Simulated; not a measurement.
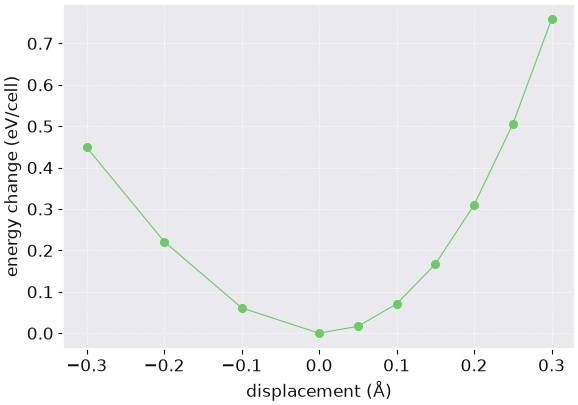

Plotted: energy change against displacement.

Method: one atom of a crystal moved along a line, all else fixed, by plane-wave density functional theory with PAW datasets, free energies less that of the undisturbed cell, pressure positive in compression; scalar-relativistic. Level: PBEsol, no spin polarisation.

### For which of these solids was it computed?
A. AlCu₃, Pmmn (No. 59), 11.9 Å³/atom, direction [0.0, 1.0, 0.0], moved atom 3
B. Co₃Si, P6_3/mmc (No. 194), 10.1 Å³/atom, direction [0.0, 0.58649, -0.80996], moved atom 7
C. SiGe, P6_3mc (No. 186), 21.3 Å³/atom, direction [0.0, 0.0, 1.0], moved atom 3

C, SiGe: energy change from 0.0000 eV/cell to 0.7582 eV/cell. The others give: Co₃Si, energy change from 0.00 eV/cell to 2.53 eV/cell; AlCu₃, energy change from 0.0000 eV/cell to 0.3373 eV/cell.

For Co₃Si, limits of the calculation: no spin polarisation, a magnetic state may lie lower.

For SiGe, limits of the calculation: gap closes along the scan on a mesh chosen for the insulator; narrow smearing for a metal; reference crystal is not relaxed.

Timing: 24 of the runs behind this (PBEsol single point; inputs of 4 to 8 atoms) needed 5.5 s to 1.7 min of wall time each (median 30 s), on 2 threads of various AMD EPYC and Intel Xeon processors. The hosts were shared, and the program was a development build.
